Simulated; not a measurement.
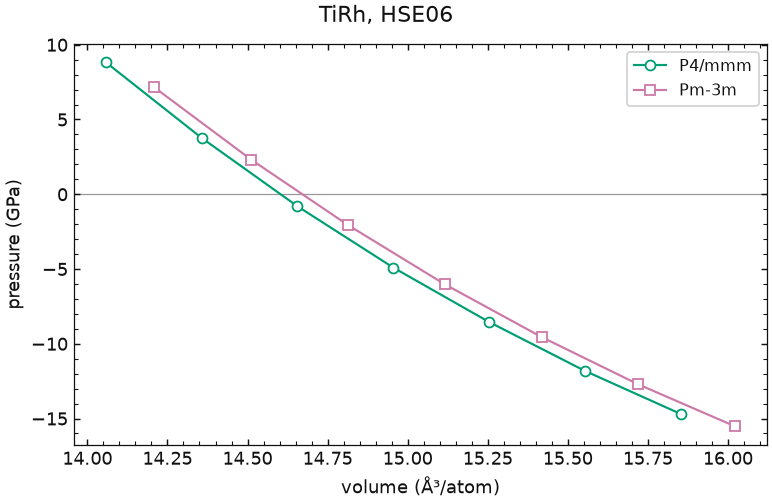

The figure shows the pressure against volume, with one curve for each structure, for TiRh.

Computed with an electronic-structure code: plane-wave DFT, no spin polarisation; energies at scaled volumes of the given cell, shape and fractions fixed, counted from the fit's minimum, third-order Birch-Murnaghan fit. Level: HSE06.

```tsv
setting	value
k mesh	6×6×6
occupations	Fermi–Dirac
smearing width	0.05 eV
potentials	built-in PAW
wave cutoff	420 eV
density cutoff	1680 eV
```

Order the curves by fitted equilibrium volume, smallest first.

Answer. P4/mmm 14.600, Pm-3m 14.666 Å³/atom.

For P4/mmm: read off the course of the pressure.

Answer. It falls from 8.83 GPa at volume 14.06 Å³/atom to −14.69 GPa at 15.85 Å³/atom, and changes sign near 14.60 Å³/atom.

For Pm-3m: what does the pressure do across the range?

Answer. It falls from 7.15 GPa at volume 14.21 Å³/atom to −15.53 GPa at 16.02 Å³/atom, and changes sign near 14.67 Å³/atom.

Keep in mind: coarse k mesh; the atomic fractions, and in a volume scan the shape, are frozen while scaling, which makes layered, chain and framework solids too stiff.

Timing: of two timed runs behind this (HSE06 equation of state; inputs of 2 atoms), the shorter needed 2.7 min of wall time and the longer 3.1 min, on 2 threads of AMD EPYC 7R13 (Zen 3). The hosts were shared, so the times are rough. The program was a development build.
